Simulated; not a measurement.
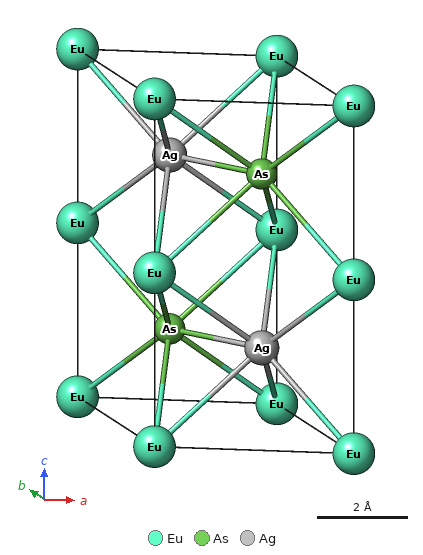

The crystal in a ball-and-stick representation, seen slightly off an axis. The parallelepiped is the conventional unit cell. Cell: a = 4.49 Å, b = 4.49 Å, c = 8.07 Å, α = 90.00°, β = 90.00°, γ = 120.00°.

Origin: a structure as deposited in the Crystallography Open Database, scaled to 98.5 % of the listed volume; unrelaxed. The program was used for an electronic-structure calculation on it.

Q: What structure is drawn here?

A: The structure is one of EuAgAs. It belongs to space group P6_3/mmc (No. 194) and has a primitive hexagonal lattice. It belongs to the family called ZrBeSi type. Cell content 2 Eu, 2 Ag, 2 As; Z = 2. The neighbours of Eu are six As and six Ag (about 3.3 Å to As, 3.3 Å to Ag). Each As atom has six Eu and three Ag (about 3.3 Å to Eu, 2.6 Å to Ag) around it. The coordination shell of Ag holds six Eu and three As (about 3.3 Å to Eu, 2.6 Å to As). The bonds build a three-dimensional framework.

The numbers come from DFT, PAW plane waves, PBE, using plane waves up to 420 eV, a 6×6×3 sampling of the Brillouin zone, Fermi-Dirac smearing of 0.1 eV, collinear spins.

Q: Which atoms carry magnetic moments in this run, and how do they order?

A: The state reached is ferromagnetic. Sizes: Eu 6.8 μB; net moment 14.0 μB in the run's cell of 6 atoms.

Q: What does the calculation say: metal or gapped?

A: No gap: in this calculation bands cross the Fermi level.

Q: What are the atomic charges by Bader's partition?

A: Eu +1.34 e; Ag -0.33 e; As -1.00 e.

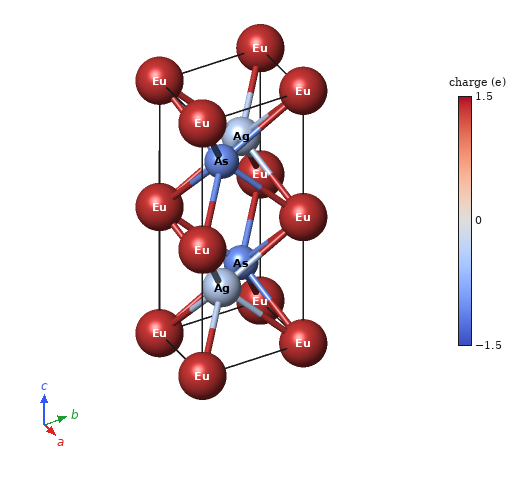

The atoms coloured by those charges. The run's cell of 6 atoms is drawn.

Q: Is the structure relaxed at this level of theory?

A: No. All forces vanish to within 0.01 eV/Å. The pressure is 1.3 GPa, so the cell would expand.

Cost: the run behind this (6 atoms in its input) needed 93 s on one thread (processor not recorded). The program was a development build.
